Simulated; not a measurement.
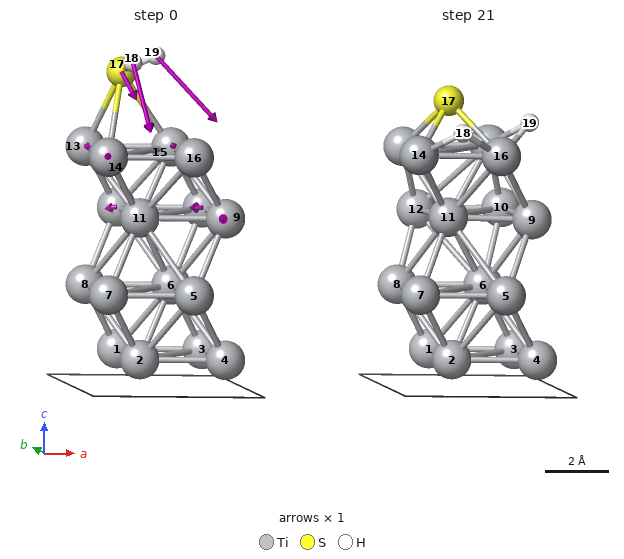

The structure of a slab of composition Ti₁₆H₂S (cut from the Im-3m phase) before (left) and after (right) a constrained relaxation, at one scale. The purple arrows give the displacements, at their true length.

A ball-and-stick model of the cell of the calculation, outlined in the plane, without the vacuum (origin shifted), seen slightly off an axis.

Case: H2S put at a hollow Ti-Ti-Ti site. The slab is the (1 1 0) face of Ti with H2S on it. 8 atoms are held fixed.

Level of theory: DFT PBE+D3(BJ), scalar-relativistic, plane waves, PAW.

Input
```yaml
crystal:
  lattice:
    - [5.5335642653, 0.0, 0.0]
    - [-1.8445214218, 5.2170944215, 0.0]
    - [0.0, 0.0, 26.2272044545]
  atoms:
    - { symbol: Ti, position: [0.25, 0.25, 0.324090965] }
    - { symbol: Ti, position: [0.25, 0.75, 0.324090965] }
    - { symbol: Ti, position: [0.75, 0.25, 0.324090965] }
    - { symbol: Ti, position: [0.75, 0.75, 0.324090965] }
    - { symbol: Ti, position: [0.5, 0.5, 0.4102255034] }
    - { symbol: Ti, position: [0.5, 0.0, 0.4102255034] }
    - { symbol: Ti, position: [0.0, 0.5, 0.4102255034] }
    - { symbol: Ti, position: [0.0, 0.0, 0.4102255034] }
    - { symbol: Ti, position: [0.75, 0.75, 0.4995514503] }
    - { symbol: Ti, position: [0.75, 0.25, 0.4995514503] }
    - { symbol: Ti, position: [0.25, 0.75, 0.4995514503] }
    - { symbol: Ti, position: [0.25, 0.25, 0.4995514503] }
    - { symbol: Ti, position: [0.0, 0.0, 0.581243218] }
    - { symbol: Ti, position: [0.0, 0.5, 0.581243218] }
    - { symbol: Ti, position: [0.5, 0.0, 0.581243218] }
    - { symbol: Ti, position: [0.5, 0.5, 0.581243218] }
    - { symbol: S, position: [0.1666666667, 0.8333333333, 0.678089224] }
    - { symbol: H, position: [0.1729174358, 0.6096647123, 0.6952469809] }
    - { symbol: H, position: [0.4010605069, 0.9579706989, 0.6952469809] }
basis:
  ecutwfc: 420
kpoints:
  mp_grid: { grid: [6, 6, 1] }
hamiltonian:
  xc: pbe
  dispersion: d3bj
scf:
  occupations: { method: gaussian, width: 0.1 }
output:
  forces: true
  eigenvalues: true
  write_density: true
  write_potential: true
  elf: true
  volumetric_format: npy
relax:
  adjacent_minimum: "off"
  f_tol: 0.03
  max_steps: 70
  constraints: [{ sites: [0, 1, 2, 3, 4, 5, 6, 7] }]
efield:
  axis: 3
  dipole_correction: true
  ramp_width: 0.04
```

Run as
```bash
dft run input.yaml --threads 4 --pin off --max-ram 10240MiB --backend cpu --events-out ev --progress --plain --runs-dir out
```

Q: Describe what moved and what it gained.

A: After 21 geometry steps the energy has fallen by 4.977 eV per cell of the calculation. The largest force component left free by the constraints goes from 1.4 to 0.0086 eV/Å. H19 moves most: 3.00 Å at 47° to the normal (−c side). Largest moves by element: H 3.00 Å, S 1.08 Å, Ti 0.54 Å. The lattice vectors keep their values. Near-neighbour distances that change, for instance: Ti13–H19 4.412 → 1.878 Å, Ti13–H18 4.369 → 1.875 Å, Ti16–H19 4.073 → 1.935 Å, Ti16–H18 3.649 → 1.934 Å. New near contacts form, among them: Ti13–H18 (4.37 → 1.88 Å), Ti13–H19 (4.41 → 1.88 Å), Ti16–H18 (3.65 → 1.93 Å), Ti16–H19 (4.07 → 1.94 Å). Near contacts open, among them: S17–H18 (1.33 → 2.70 Å), S17–H19 (1.33 → 2.70 Å). Bond angles that change, for instance: Ti14–S17–Ti15 62.2° → 96.4°.

Limits of the set-up: the periodic images lie only 5.5 Å apart, so the values are limited by the cell's size.

A run of the PBE+D3(BJ) relaxation behind this (19 atoms in its input) took 29 min (wall time) on 4 threads of Arm Neoverse V1, with a peak memory of 2.7 GiB. The host was shared, and the program was a development build.
